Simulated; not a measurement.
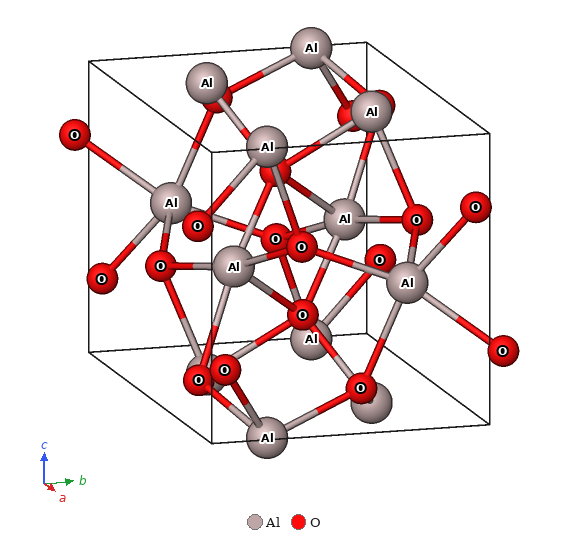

Ball-and-stick model, viewed slightly off an axis. One conventional unit cell is framed, with atoms on its boundary repeated.

The box has a = 7.090 Å, b = 4.847 Å, c = 4.985 Å, α = 90.00°, β = 90.00°, γ = 90.00°.

The composition is Al$_{2}$O$_{3}$.

### Name the space group.

Pbcn (No. 60), with Al on 8d, O on 8d and O on 4c.

### Describe the environment of the O atoms.

Four Al at about 1.9 to 2.0 Å.

### In how many dimensions do the bonds extend?

The bonds build a three-dimensional framework.

The structure comes from a structure listed in the Materials Project. Earlier steps of the study may have refined or changed the cell and positions. The program was used for an electronic-structure calculation on it.

At this level of theory the cell isn't at rest (stretched, at -7 GPa), so its distances can differ from those at equilibrium, the more so the softer the solid.

Time and hardware: a run of the calculation behind this (20 atoms in its input) took 39 s of wall time on one thread of Arm Neoverse V2. The host was shared, so the time is rough. The program was a development build.
